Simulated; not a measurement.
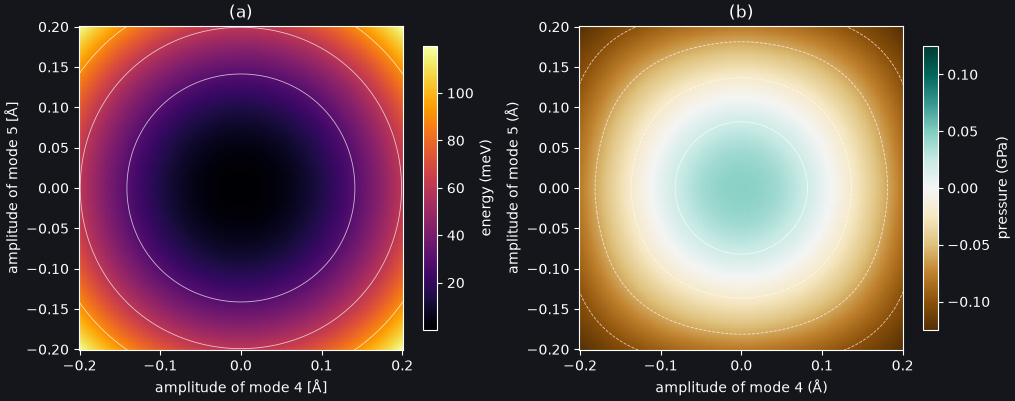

Ti (P6_3/mmc, No. 194; 4 atoms in the cell). The energy is mapped over two normal modes frozen in (zone-centre modes of the 4-atom cell of this scan, which folds in the wave vector (0, 0, 1/2) of the primitive cell). The first coordinate is: amplitude of mode 4 (92 cm⁻¹), largest displacement; the second: amplitude of mode 5 (92 cm⁻¹), largest displacement. Nothing is relaxed (the cell and all other modes fixed). The scan uses an 11 × 11 grid; 21 points were computed and 100 follow by symmetry. Points are written as (first, second). All energies are given in meV per cell relative to the lowest grid point. Level of theory: DFT PBE, scalar-relativistic, plane waves, PAW. Settings: cutoff 520 eV, k-mesh 18×18×6 in the order of the run's cell vectors, gaussian smearing 0.15 eV, no spin polarisation.

Panel (a) is the energy; panel (b) is the computed pressure, in GPa.

In the figure: a smooth colour map with a few white contour lines. Between grid points the surface is interpolated.

How does the pressure vary over the map, and what is it at the lowest grid point?

It runs from −0.12 GPa at (−0.201 Å, −0.201 Å) to 0.05 GPa at (0.000 Å, 0.000 Å). At the lowest grid point, (0.000 Å, 0.000 Å), it is 0.05 GPa.

PAW datasets: the set soft_1.

Cost: the run behind this (4 atoms in its input) took 8.8 min on 4 threads of Arm Neoverse V1. Launch command: `dft run input.yaml --threads 4 --pin off --max-ram 8192MiB --backend cpu --events-out ev --progress --plain --runs-dir out`. The host was shared, and the program was a development build.
